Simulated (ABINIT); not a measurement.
# Nb: optical-spectrum calculation (part 2 of 2)

Continued. System: Nb (Fm-3m, 1 atom in the cell). Method: Kohn-Sham DFT of a periodic cell, LDA, PseudoDojo NC SR LDA v0.4 stringent, no spin polarisation (ABINIT 10.8.3); cutoff 1006.82 eV, 12×12×12 k-mesh, fermi-dirac of 0.136 eV. The structure derives from an entry of the Crystallography Open Database.

Geometry of the input (Å; fractional positions):
```
0.0000  2.1150  2.1150
2.1150  0.0000  2.1150
2.1150  2.1150  0.0000
Nb 0.0000  0.0000  0.0000
```

**Output, continued**
```
--- !ResultsGS
iteration_state: {dtset: 1, }
comment   : Summary of ground state results
lattice_vectors:
- [  0.0000000,   3.9967708,   3.9967708, ]
- [  3.9967708,   0.0000000,   3.9967708, ]
- [  3.9967708,   3.9967708,   0.0000000, ]
lattice_lengths: [   5.65229,    5.65229,    5.65229, ]
lattice_angles: [ 60.000,  60.000,  60.000, ] # degrees, (23, 13, 12)
lattice_volume:   1.2769024E+02
convergence: {deltae:  2.338E-12, res2:  3.585E-14, residm:  2.580E-04, diffor: null, }
etotal    :  -6.23330470E+01
entropy   :   0.00000000E+00
fermie    :   5.04649642E-01
cartesian_stress_tensor: # hartree/bohr^3
- [  3.63929232E-04,   0.00000000E+00,   0.00000000E+00, ]
- [  0.00000000E+00,   3.63929232E-04,   0.00000000E+00, ]
- [  0.00000000E+00,   0.00000000E+00,   3.63929232E-04, ]
pressure_GPa:  -1.0707E+01
xred      :
- [  0.0000E+00,   0.0000E+00,   0.0000E+00, Nb]
cartesian_forces: # hartree/bohr
- [ -0.00000000E+00,  -0.00000000E+00,  -0.00000000E+00, ]
force_length_stats: {min:   0.00000000E+00, max:   0.00000000E+00, mean:   0.00000000E+00, }
...

 Integrated electronic density in atomic spheres:
 ------------------------------------------------
 Atom  Sphere_radius  Integrated_density
    1        2.00000          9.40030563
================================================================================

 ----iterations are completed or convergence reached----

 Mean square residual over all n,k,spin=   22.355E-08; max=  25.799E-05
 reduced coordinates (array xred) for    1 atoms
       0.000000000000      0.000000000000      0.000000000000
 rms dE/dt=  0.0000E+00; max dE/dt=  0.0000E+00; dE/dt below (all hartree)
    1       0.000000000000      0.000000000000      0.000000000000

 cartesian coordinates (angstrom) at end:
    1      0.00000000000000     0.00000000000000     0.00000000000000

 cartesian forces (hartree/bohr) at end:
    1     -0.00000000000000    -0.00000000000000    -0.00000000000000
 frms,max,avg= 0.0000000E+00 0.0000000E+00   0.000E+00  0.000E+00  0.000E+00 h/b

 cartesian forces (eV/Angstrom) at end:
    1     -0.00000000000000    -0.00000000000000    -0.00000000000000
 frms,max,avg= 0.0000000E+00 0.0000000E+00   0.000E+00  0.000E+00  0.000E+00 e/A
 length scales=  5.652287409212  5.652287409212  5.652287409212 bohr
              =  2.991061684400  2.991061684400  2.991061684400 angstroms
 Fermi (or HOMO) energy (hartree) =   0.50465   Average Vxc (hartree)=  -0.47296
 Eigenvalues (hartree) for nkpt= 182  k points:
 kpt#   1, nband= 11, wtk=  0.00347, kpt= -0.0417 -0.0833  0.0000 (reduced coord)
  -1.50282   -0.60398   -0.60213   -0.60194    0.28600    0.50035    0.51248    0.51275
   0.59336    0.60270    0.96089
      occupation numbers for kpt#   1
   2.00000    2.00000    2.00000    2.00000    2.00000    1.40566    0.34520    0.33048
   0.00000    0.00000    0.00000
 prteigrs : prtvol=0 or 1, do not print more k-points.

--- !EnergyTerms
iteration_state     : {dtset: 1, }
comment             : Components of total free energy in Hartree
kinetic             :  1.80768847022640E+01
hartree             :  7.76254081438840E+00
xc                  : -1.29934358514431E+01
Ewald energy        : -4.84667333806334E+01
psp_core            :  1.58998267111201E+00
local_psp           : -3.61377498317986E+01
non_local_psp       :  7.83895109523234E+00
internal            : -6.23295597808783E+01
'-kT*entropy'       : -3.48726504905307E-03
total_energy        : -6.23330470459273E+01
total_energy_eV     : -1.69616861905563E+03
band_energy         : -4.55130584500343E+00
...

 Cartesian components of stress tensor (hartree/bohr^3)
  sigma(1 1)=  3.63929232E-04  sigma(3 2)=  0.00000000E+00
  sigma(2 2)=  3.63929232E-04  sigma(3 1)=  0.00000000E+00
  sigma(3 3)=  3.63929232E-04  sigma(2 1)=  0.00000000E+00

-Cartesian components of stress tensor (GPa)         [Pressure= -1.0707E+01 GPa]
- sigma(1 1)=  1.07071677E+01  sigma(3 2)=  0.00000000E+00
- sigma(2 2)=  1.07071677E+01  sigma(3 1)=  0.00000000E+00
- sigma(3 3)=  1.07071677E+01  sigma(2 1)=  0.00000000E+00

================================================================================
== DATASET  2 ==================================================================

--- !DatasetInfo
iteration_state: {dtset: 2, }
dimensions: {natom: 1, nkpt: 182, mband: 16, nsppol: 1, nspinor: 1, nspden: 1, mpw: 1389, }
cutoff_energies: {ecut:  37.0, pawecutdg:  -1.0, }
electrons: {nelect:   1.30000000E+01, charge:   0.00000000E+00, occopt:   3.00000000E+00, tsmear:   4.99791000E-03, }
meta: {optdriver: 0, ionmov: 0, optcell: 0, iscf: -3, paral_kgb: 0, }
...

 mkfilename : getden/=0, take file _DEN from output of DATASET   1.

 Exchange-correlation functional for the present dataset will be:
  LDA: Perdew-Wang 92 LSD fit to Ceperley-Alder data - ixc=7
  J.P.Perdew and Y.Wang, PRB 45, 13244 (1992)

 Real(R)+Recip(G) space primitive vectors, cartesian coordinates (Bohr,Bohr^-1):
 R(1)=  0.0000000  3.9967708  3.9967708  G(1)= -0.1251010  0.1251010  0.1251010
 R(2)=  3.9967708  0.0000000  3.9967708  G(2)=  0.1251010 -0.1251010  0.1251010
 R(3)=  3.9967708  3.9967708  0.0000000  G(3)=  0.1251010  0.1251010 -0.1251010
 Unit cell volume ucvol=  1.2769024E+02 bohr^3
 Angles (23,13,12)=  6.00000000E+01  6.00000000E+01  6.00000000E+01 degrees

 getcut: wavevector=  0.0000  0.0000  0.0000  ngfft=  32  32  32
         ecut(hartree)=     37.000   => boxcut(ratio)=   2.06757
--------------------------------------------------------------------------------

================================================================================

--- !BeginCycle
iteration_state: {dtset: 2, }
solver: {iscf: -3, nstep: 120, nline: 4, wfoptalg: 0, }
tolerances: {tolwfr: 1.00E-12, }
...

     iter   Etot(hartree)      deltaE(h)  residm     vres2
 Non-SCF case, kpt    1 ( -0.04167 -0.08333  0.00000), residuals and eigenvalues=
  4.63E-13  1.71E-13  9.70E-13  2.05E-13  3.33E-13  9.89E-13  9.48E-13  6.54E-13
  2.36E-13  1.33E-13  1.49E-13  6.42E-13  3.96E-13  5.56E-13  5.50E-10  1.98E-04
 -1.5028E+00 -6.0398E-01 -6.0213E-01 -6.0194E-01  2.8600E-01  5.0035E-01
  5.1248E-01  5.1275E-01  5.9336E-01  6.0270E-01  9.6089E-01  1.0886E+00
  1.1238E+00  1.1289E+00  1.3304E+00  1.5134E+00
 prteigrs : prtvol=0 or 1, do not print more k-points.

--- !ResultsGS
iteration_state: {dtset: 2, }
comment   : Summary of ground state results
lattice_vectors:
- [  0.0000000,   3.9967708,   3.9967708, ]
- [  3.9967708,   0.0000000,   3.9967708, ]
- [  3.9967708,   3.9967708,   0.0000000, ]
lattice_lengths: [   5.65229,    5.65229,    5.65229, ]
lattice_angles: [ 60.000,  60.000,  60.000, ] # degrees, (23, 13, 12)
lattice_volume:   1.2769024E+02
convergence: {deltae:  0.000E+00, res2:  0.000E+00, residm:  9.999E-13, diffor:  0.000E+00, }
etotal    :  -6.23330470E+01
entropy   :   0.00000000E+00
fermie    :   5.04649644E-01
cartesian_stress_tensor: null
pressure_GPa: null
xred      :
- [  0.0000E+00,   0.0000E+00,   0.0000E+00, Nb]
cartesian_forces: null
force_length_stats: {min: null, max: null, mean: null, }
...

 Integrated electronic density in atomic spheres:
 ------------------------------------------------
 Atom  Sphere_radius  Integrated_density
    1        2.00000          9.40030562
================================================================================

 ----iterations are completed or convergence reached----

 Mean square residual over all n,k,spin=   44.041E-14; max=  99.991E-14
 reduced coordinates (array xred) for    1 atoms
       0.000000000000      0.000000000000      0.000000000000

 cartesian coordinates (angstrom) at end:
    1      0.00000000000000     0.00000000000000     0.00000000000000
 length scales=  5.652287409212  5.652287409212  5.652287409212 bohr
              =  2.991061684400  2.991061684400  2.991061684400 angstroms
 Eigenvalues (hartree) for nkpt= 182  k points:
 kpt#   1, nband= 16, wtk=  0.00347, kpt= -0.0417 -0.0833  0.0000 (reduced coord)
  -1.50282   -0.60398   -0.60213   -0.60194    0.28600    0.50035    0.51248    0.51275
   0.59336    0.60270    0.96089    1.08861    1.12379    1.12887    1.33042    1.51342
      occupation numbers for kpt#   1
   2.00000    2.00000    2.00000    2.00000    2.00000    1.40566    0.34520    0.33048
   0.00000    0.00000    0.00000    0.00000    0.00000    0.00000    0.00000    0.00000
 prteigrs : prtvol=0 or 1, do not print more k-points.

--- !EnergyTerms
iteration_state     : {dtset: 2, }
comment             : Components of total free energy in Hartree
kinetic             :  1.80768846674489E+01
hartree             :  7.76254081438840E+00
xc                  : -1.29934358514431E+01
Ewald energy        : -4.84667333806334E+01
psp_core            :  1.58998267111201E+00
local_psp           : -3.61377498317986E+01
non_local_psp       :  7.83895113944202E+00
internal            : -6.23295597714837E+01
'-kT*entropy'       : -3.48726503576734E-03
total_energy        : -6.23330470365195E+01
...

--- !EnergyTermsDC
iteration_state     : {dtset: 2, }
comment             : '"Double-counting" decomposition of free energy'
band_energy         : -4.55130581937340E+00
Ewald energy        : -4.84667333806334E+01
psp_core            :  1.58998267111201E+00
xc_dc               : -1.09015032519961E+01
internal            : -6.23295597808909E+01
'-kT*entropy'       : -3.48726503576734E-03
total_energy_dc     : -6.23330470459267E+01
...

================================================================================
== DATASET  3 ==================================================================

--- !DatasetInfo
iteration_state: {dtset: 3, }
dimensions: {natom: 1, nkpt: 182, mband: 12, nsppol: 1, nspinor: 1, nspden: 1, mpw: 1389, }
cutoff_energies: {ecut:  37.0, pawecutdg:  -1.0, }
electrons: {nelect:   1.30000000E+01, charge:   0.00000000E+00, occopt:   3.00000000E+00, tsmear:   4.99791000E-03, }
meta: {optdriver: 8, wfk_task: 7, }
...

 mkfilename : getwfk/=0, take file _WFK from output of DATASET   2.

 Exchange-correlation functional for the present dataset will be:
  LDA: Perdew-Wang 92 LSD fit to Ceperley-Alder data - ixc=7
  J.P.Perdew and Y.Wang, PRB 45, 13244 (1992)

--------------------------------------------------------------------------------

 Computation of velocity matrix elements (DDK)

 Parameters extracted from the Abinit header:
    ecut:     37.0
    nkpt:    6912
    mband:   16
    nsppol:  1
    nspinor: 1
    useylm:  0
    inclvkb: 2
    bmin: 1, bmax: 16
    Computing diagonal and off-diagonal matrix elements
    Between band index bmin: 1, bmax: 16

== END DATASET(S) ==============================================================
================================================================================

 -outvars: echo values of variables after computation  --------
            acell      5.6522874092E+00  5.6522874092E+00  5.6522874092E+00 Bohr
           etotal1    -6.2333047046E+01
           etotal2    -6.2333047046E+01
           etotal3     0.0000000000E+00
            fcart1    -0.0000000000E+00 -0.0000000000E+00 -0.0000000000E+00
            fcart3     0.0000000000E+00  0.0000000000E+00  0.0000000000E+00
            rprim      0.0000000000E+00  7.0710678120E-01  7.0710678120E-01
                       7.0710678120E-01  0.0000000000E+00  7.0710678120E-01
                       7.0710678120E-01  7.0710678120E-01  0.0000000000E+00
           strten1     3.6392923212E-04  3.6392923212E-04  3.6392923212E-04
                       0.0000000000E+00  0.0000000000E+00  0.0000000000E+00
           strten3     0.0000000000E+00  0.0000000000E+00  0.0000000000E+00
                       0.0000000000E+00  0.0000000000E+00  0.0000000000E+00
 Calculation completed.
```

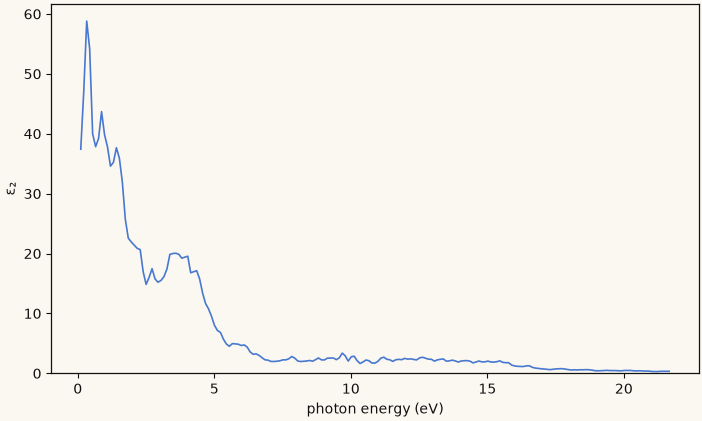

Figure 1. Imaginary part of the dielectric function (first component that the program prints). The highest peak, 58.8, lies at 0.33 eV.

**Results in brief**

| quantity | value |
| --- | --- |
| outcome | converged |
| space group (tolerance 0.01 Å) | Fm-3m (225) |
| electrons treated | 13 |
| free energy | −1696.1686 eV |
| Fermi energy of the self-consistent step | 13.732 eV |
| pressure | −10.71 GPa |
| largest force (length of the vector) | under 0.001 eV/Å |
| wall time | 3.7 min |
| peak memory | 2.7 GiB |

**Notes**

Points of doubt noted for this run: no intraband term. The cell is under a tension of 10.7 GPa at this level, so it is not at its equilibrium volume.

Hardware used: one thread of Arm Neoverse V1. The host was shared with other jobs.
